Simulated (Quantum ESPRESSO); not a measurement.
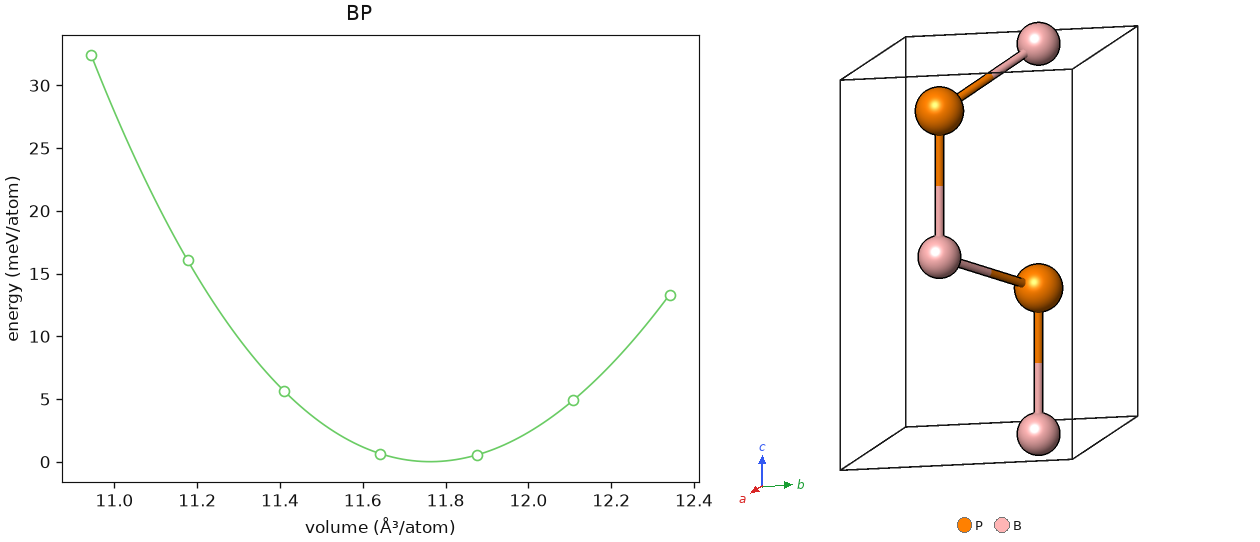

The figure shows the energy against volume for BP, space group P6_3mc (No. 186). The conventional cell is drawn beside the plot.

The given structure:
```
P B
1.0
     3.18832    0.00000    0.00000
    -1.59416    2.76116    0.00000
     0.00000    0.00000    5.29007
P B
2 2
Cartesian
  0.0000 1.8408 1.9816
  1.5942 0.9204 4.6267
  0.0000 1.8408 0.0022
  1.5942 0.9204 2.6472
```

Method: plane-wave DFT, no spin polarisation; energies at scaled volumes of the given cell, shape and fractions fixed, counted from the fit's minimum, third-order Birch-Murnaghan fit (Quantum ESPRESSO 7.5). Level: PBE.

| setting | value |
| --- | --- |
| k mesh | 10×10×5 |
| occupations | Fermi–Dirac |
| smearing width | 0.05 eV |
| potentials | SSSP 1.3 efficiency PBE |
| wave cutoff | 748.3 eV |
| density cutoff | 5987 eV |

This calculation gives: equilibrium volume 11.76 Å³/atom and bulk modulus 162 GPa.

Now B is replaced by In on all its sites, which gives InP in the same structure. The second calculation uses k mesh 7×7×4. What happens?

The equilibrium volume rises from 11.76 to 26.48 Å³/atom (+125 %) and the bulk modulus falls from 162 to 59 GPa (−64 %).

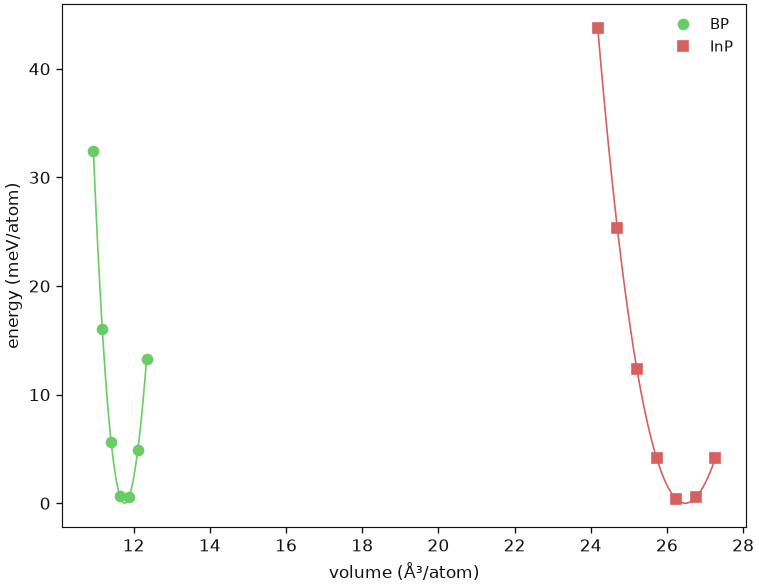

The two results together.

For both, limits of the calculation: the atomic fractions, and in a volume scan the shape, are frozen while scaling, which makes layered, chain and framework solids too stiff.

V0 and the bulk modulus come from third-order Birch–Murnaghan fits.

Timing: of two timed runs behind this (PBE equation of state; inputs of 4 atoms), the shorter took 3.1 min of wall time and the longer 8 min, on one thread of Arm Neoverse V1 or Arm Neoverse V2. Launch command: `OMP_NUM_THREADS=1 pw.x -in pw.in > pw.out`. The hosts were shared with other jobs.
